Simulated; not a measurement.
Consider this structure.

```
Ge Se
1.0
     6.04242    0.00000    0.00000
     0.00000    6.04242    0.00000
     0.00000    0.00000    9.70285
Ge Se
4 8
Cartesian
  0.0000 3.0212 2.4257
  0.0000 0.0000 0.0000
  3.0212 0.0000 7.2771
  3.0212 3.0212 4.8514
  1.5106 1.6014 3.6386
  4.6226 1.5106 1.2129
  1.4198 4.5318 1.2129
  4.5318 4.4410 3.6386
  4.5318 4.6226 8.4900
  1.6014 4.5318 6.0643
  4.4410 1.5106 6.0643
  1.5106 1.4198 8.4900
```

Say what kind of structure these coordinates give.

Answer. The solid is GeSe₂. The symmetry is that of I-42d (No. 122), on a body-centred tetragonal lattice. With Z = 4, the cell contains 4 Ge, 8 Se. The neighbours of Ge are four Se in a distorted tetrahedral arrangement at 2.40 Å. Se is linked to two Ge in a bent arrangement at 2.40 Å. The bonds build a three-dimensional framework.

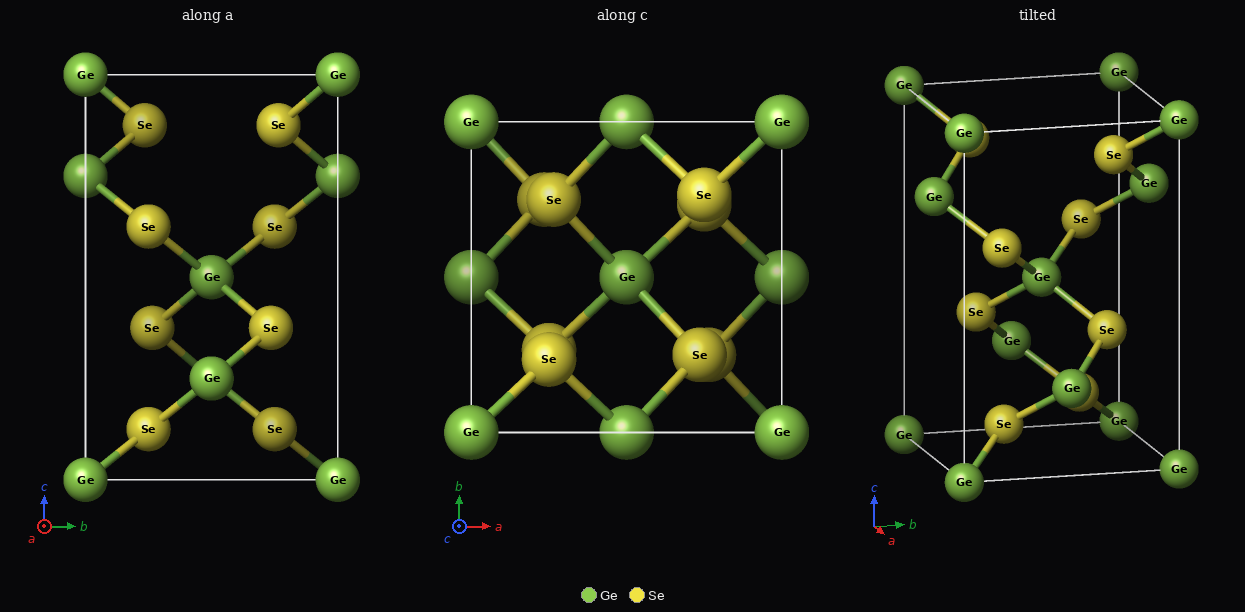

We look at a ball-and-stick model of the crystal along the a axis, along the c axis and slightly off an axis. The lines enclose the conventional unit cell; boundary atoms appear with their images.

The initial geometry was a structure listed in the Materials Project. The geometry was optimised with DFT PBE, scalar-relativistic, plane waves, PAW.

Timing: a run of the PBE cell relaxation behind this (6 atoms in its input) took 2.1 min (wall time) on one thread of Arm Neoverse V1, with a peak memory of 0.53 GiB. The command was `dft run input.yaml --threads 1 --pin off --max-ram 2560MiB --backend cpu --events-out ev --progress --plain --runs-dir out`. The host was shared with other jobs. The program was a development build.
